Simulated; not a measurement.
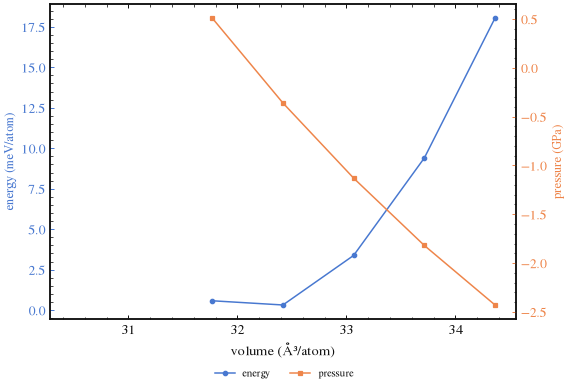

The plot gives the computed energy and pressure against volume for Pb, space group C2/m (No. 12).

Cell as given: a = 3.507 Å, b = 3.507 Å, c = 6.452 Å, α = 106.51°, β = 106.51°, γ = 59.89°; 2 atoms.

Computed with an electronic-structure code: all-electron LAPW DFT, no spin polarisation; energies at scaled volumes of the given cell, shape and fractions fixed, counted from the fit's minimum, third-order Birch-Murnaghan fit. Level: r2SCAN.

```csv
setting,value
k mesh,9×9×5
occupations,Fermi–Dirac
smearing width,0.05 eV
potentials,"all electron LAPW, scalar relativistic"
program settings,basis error eV/atom 0.001
```

The points at volume 30.47 Å³/atom and 31.12 Å³/atom are left out of the plot. What values does the calculation give there?

```
volume (Å³/atom)  energy (meV/atom)  pressure (GPa)
           30.47              12.74            2.58
           31.12               4.55            1.48
```

Caveats: spin-orbit coupling left out, heavy elements; the atomic fractions, and in a volume scan the shape, are frozen while scaling, which makes layered, chain and framework solids too stiff.

Run time: a run of the r2SCAN equation of state behind this (2 atoms in its input) took 3.5 min (wall time) on one thread of Intel Xeon Platinum 8488C (Sapphire Rapids). The host was shared with other jobs. The program was a development build.
